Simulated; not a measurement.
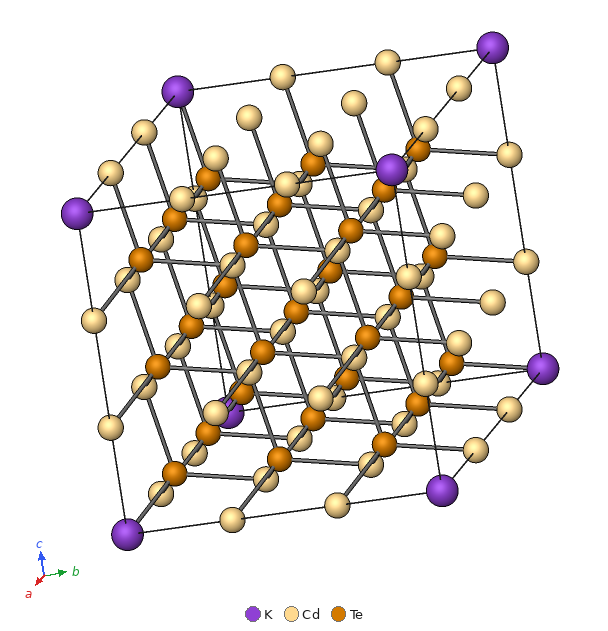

Drawn in the ball-and-stick manner and seen slightly off an axis. Atoms at the boundary of the simulation cell (the box) are drawn once for each face, edge or corner they touch.

State composition, symmetry and coordination.

The solid is KCd$_{26}$Te$_{27}$. Space group F-43m (No. 216), lattice face-centred cubic. Counting shared atoms by their share gives 1 K, 26 Cd, 27 Te, or 54 atoms. The coordination shell of K holds four Te in a tetrahedral arrangement. Cd is linked to four Te in a tetrahedral arrangement. Taking every contact within bonding distance, one finds Te 4. The bonds build a three-dimensional framework.

The structure was taken from a structure as deposited in the Crystallography Open Database, repeated into a supercell with a point defect put in. Earlier steps of the study, as a rule a relaxation of our own, may have changed the cell and positions, so they can lie some per cent off the listed ones. The program was used for an electronic-structure calculation on it.

At this level of theory the run's own cell isn't at rest (compressed, at 5 GPa and force components up to 1.1 eV/Å), so its distances can differ from those at equilibrium, the more so the softer the solid.

Run time: the run behind this (54 atoms in its input) needed 2.5 min on 4 threads of Arm Neoverse V1, with a peak memory of 6 GiB. Launch command: `dft run input.yaml --threads 4 --pin off --max-ram 10240MiB --backend cpu --events-out ev --progress --plain --runs-dir out`. The host was shared, and the program was a development build.
